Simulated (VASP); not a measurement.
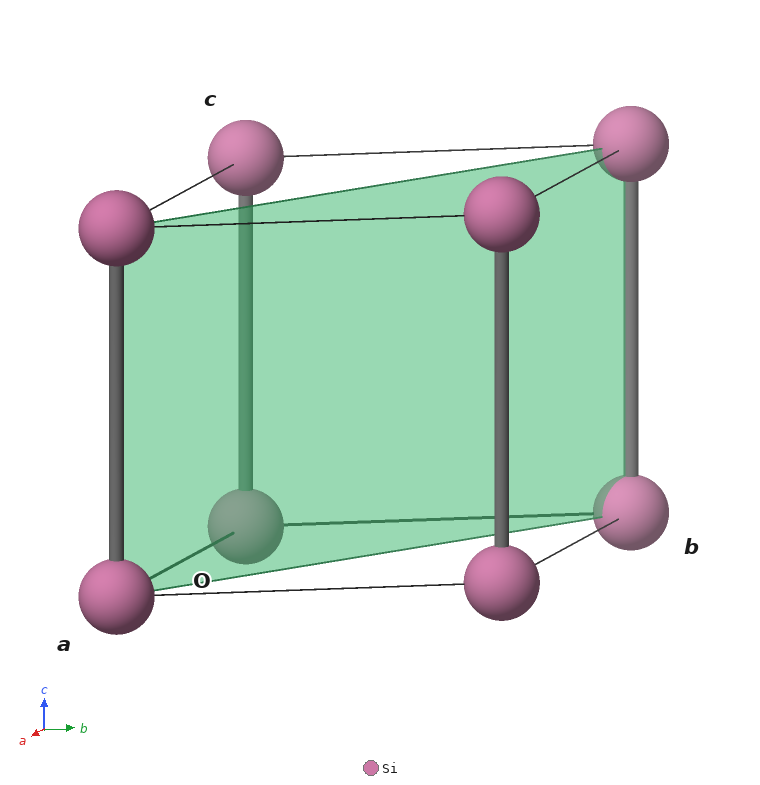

Crystal: Si, the geometry relaxed with VASP Kohn-Sham DFT of a periodic cell, revPBE with D3, VASP PAW PBE potentials, recommended in VASP. Every member of one family of equally spaced planes, hx + ky + lz = a whole number, that cuts the unit cell is shaded (one member passes through the origin O, touching the cell only at an edge or corner). Symmetry computed with spglib at a tolerance of 0.002 Å; standard conventional cell.

a = 2.607 Å, b = 2.607 Å, c = 2.495 Å, α = 90.00°, β = 90.00°, γ = 120.00°.

What are the Miller indices?

(1 1 0), in four indices (1 1 −2 0); the opposite sign names the same planes. The member next to the origin meets the axes a at 1, b at 1, c never.

What is the spacing?

d = 1.303 Å.

Which atoms of the cell lie in these planes (within 0.03 Å)?

The Si atom.

The space group is No. 191, P6/mmm. How many reflections hkl are equivalent to this one (itself included), and does it occur?

6 reflections are equivalent in the Laue class 6/mmm. The space group allows the reflection.

Timing: the revPBE+D3 cell relaxation behind this took 23 s on one MPI rank of Intel Xeon Platinum 8259CL (Skylake/Cascade Lake). Command: `mpirun -np 1 vasp_std > vasp.out`. The host was shared, so the time is rough.
